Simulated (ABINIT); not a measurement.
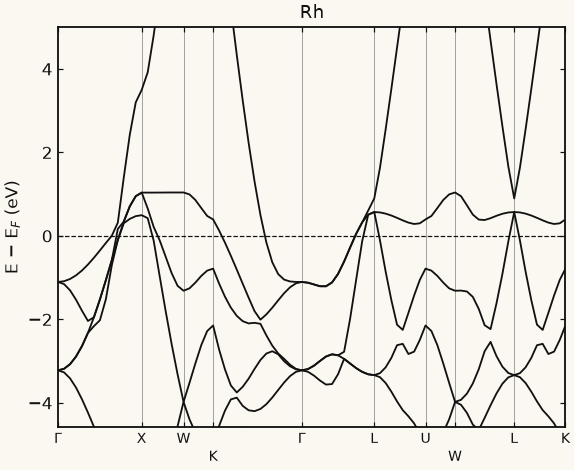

Band structure. Energies are counted from the Fermi level. The path runs straight from each named point to the next.

Q: Which Bravais lattice do the labels of the path belong to?

A: A face-centred cubic lattice: the path Γ–X–W–K–Γ–L–U–W–L–K runs through the special points of its Brillouin zone.

Input of the run:

```
# Datasets: ground state, then fixed potential
ndtset 2

# Pseudopotentials
pp_dirpath "./"
pseudos "Rh.GGA_PBE-JTH.xml"

# Structure
acell 3*1.0 Angstrom
rprim
     0.0000000000     1.8978500000     1.8978500000
     1.8978500000     0.0000000000     1.8978500000
     1.8978500000     1.8978500000     0.0000000000
ntypat 1
znucl 45
natom 1
typat 1
xred
     0.0000000000     0.0000000000     0.0000000000

# Plane-wave basis
ecut 19.0
pawecutdg 38.0

# Exchange and correlation
ixc -497498
usekden 1
pawxcdev 0

# Bands and occupations
occopt 3
tsmear 0.05 eV

# SCF cycle
nstep 100

# Output
iomode 3
prtwf 0
prteig 0
prtebands 0
prtden1 1
prtkden1 1

# Dataset 1
kptopt1 1
ngkpt1 12 12 12
nshiftk1 1
shiftk1 0.0 0.0 0.0
nband1 13
tolvrs1 1.0e-7

# Dataset 2: bands along G-X-W-K-G-L-U-W-L-K
iscf2 -2
getden2 1
getkden2 1
nband2 19
nbdbuf2 4
tolwfr2 1.0e-11
kptopt2 -9
ndivsm2 5
prteig2 1
prtvol2 -3
kptbounds2
     0.0000000000     0.0000000000     0.0000000000
     0.5000000000     0.0000000000     0.5000000000
     0.5000000000     0.2500000000     0.7500000000
     0.3750000000     0.3750000000     0.7500000000
     0.0000000000     0.0000000000     0.0000000000
     0.5000000000     0.5000000000     0.5000000000
     0.6250000000     0.2500000000     0.6250000000
     0.5000000000     0.2500000000     0.7500000000
     0.5000000000     0.5000000000     0.5000000000
     0.3750000000     0.3750000000     0.7500000000
```

System: fcc Rh, space group Fm-3m, 1 atom in the primitive cell.

Method: r2SCAN, JTH PAW PBE v2.0, no spin polarisation, no spin-orbit coupling, 12×12×12 k mesh, 517 eV cutoff, Fermi-Dirac smearing of 0.05 eV (ABINIT 10.8.3 (patched build)).

Q: Does this material conduct, going by its bands?

A: A metal: 4 bands cross the Fermi level along this path.

Q: Which levels at K lie nearest to the Fermi level?

A: At K the nearest levels lie 0.79 eV below and 0.39 eV above the Fermi level.

Q: On which lines of the path do bands cross the Fermi level?

A: Bands cross the Fermi level on Γ–X, X–W, K–Γ, Γ–L, L–U, W–L and L–K, and not on W–K and U–W.

The PAW data sets were made with another functional. Bands are joined in order of energy, so crossings between the computed points show as kinks or gaps.

The r2SCAN band structure behind this took 65 s of wall time on one thread of Arm Neoverse V1. Command: `abinit run.abi > log 2>&1`. The host was shared, so the time is rough.
